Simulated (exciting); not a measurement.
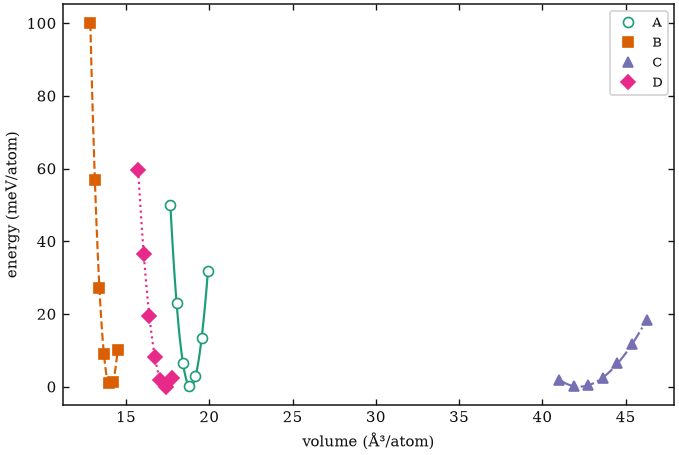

The plot gives the computed energy against volume, with one curve for each element, for Ca, Rh, Ta and Ti (all in space group Fm-3m (No. 225)). The labels are replaced by letters.

Calculation (exciting sodium): all-electron LAPW DFT, no spin polarisation; energies at scaled volumes of the given cell, shape and fractions fixed, counted from the fit's minimum, third-order Birch-Murnaghan fit. Level: PBE.

- occupations: Fermi–Dirac
- smearing width: 0.05 eV
- potentials: all electron LAPW+lo, shipped species files

### Which letter stands for which compound?

A: Ta; B: Rh; C: Ca; D: Ti.

Cost: 28 of the runs behind this (PBE equation of state) took 20 to 34 s of wall time each (median 25 s), on one thread of Arm Neoverse V1 or Arm Neoverse V2. The hosts were shared with other jobs, which can slow a run.
